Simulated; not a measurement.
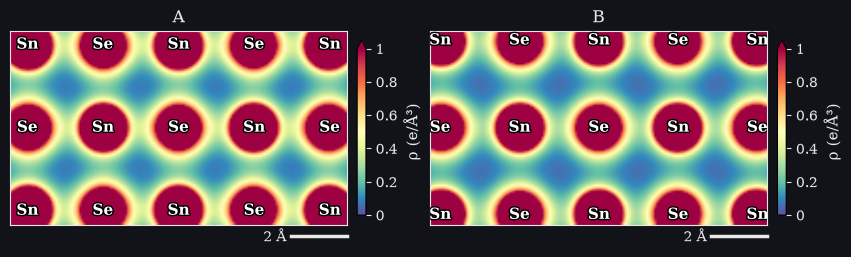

SnSe. The valence charge density (pseudo) of two cells that differ in size, on the (110) plane of each (indices in the axes of the calculation cell), at one length scale and on one colour scale; one has 23.1 and the other 26.7 Å³ an atom.

Method: DFT PBEsol+D3(BJ), scalar-relativistic, plane waves, PAW.

Core electrons are frozen (PAW), and the valence fields are smoothed inside the atomic spheres.

The larger cell:

```xyz
4
Lattice="4.3610 0.0000 0.0000 0.0000 4.3610 0.0000 0.0000 0.0000 5.6098" Properties=species:S:1:pos:R:3 pbc="T T T"
Sn    2.1805    0.0000    1.4026
Sn    0.0000    2.1805    4.2072
Se    2.1805    0.0000    4.2072
Se    0.0000    2.1805    1.4026
```

The smaller cell: a = 4.153 Å, b = 4.153 Å, c = 5.345 Å, α = 90.00°, β = 90.00°, γ = 90.00°.

Which panel shows the smaller cell, and what does the compression change?

Answer. Panel A is the smaller cell, by 14 % in volume. From the larger cell to the smaller, the shortest Sn–Se contact goes from 2.81 to 2.67 Å, and the density at its midpoint from 0.31 to 0.4 e/Å³; the pressure goes from −1.4 to 9 GPa.

Of two timed runs behind this (PBEsol+D3(BJ) single point; inputs of 4 atoms), the shorter took 27 s of wall time and the longer 30 s, on one thread of Arm Neoverse N1. Launch command: `dft run input.yaml --threads 1 --pin off --max-ram 2048MiB --backend cpu --events-out ev --progress --plain --runs-dir out`. The hosts were shared, so the times are rough. The program was a development build.
